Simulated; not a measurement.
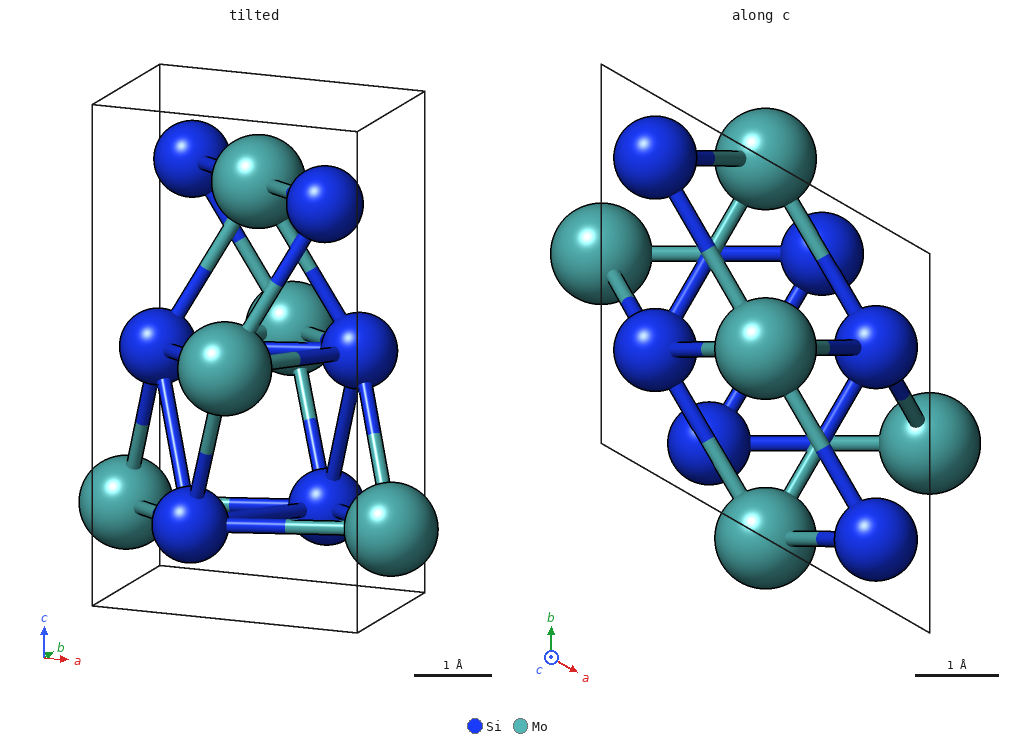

Shown here is a ball-and-stick view of the crystal, taken slightly off an axis and along the c axis. The parallelepiped is the conventional unit cell.

It has the composition Si2Mo. The atoms follow space group P6_222 (No. 180); the Bravais lattice is primitive hexagonal. Atoms per cell: 9 (6 Si, 3 Mo). Coordination numbers (contacts within bonding distance): Si 10 and Mo 10. Some metal-metal contacts may not be counted.

Provenance: a structure listed in the Materials Project. Earlier steps of the study, as a rule a relaxation of our own, may have changed the cell and positions, so they can lie some per cent off the listed ones. It was run through an electronic-structure code as a DFT input.

Cost: the PBEsol phonon run behind this needed 6.6 min (wall time) on 2 threads of Arm Neoverse V2, with a peak memory of 1.7 GiB. The host was shared with other jobs. The program was a development build.
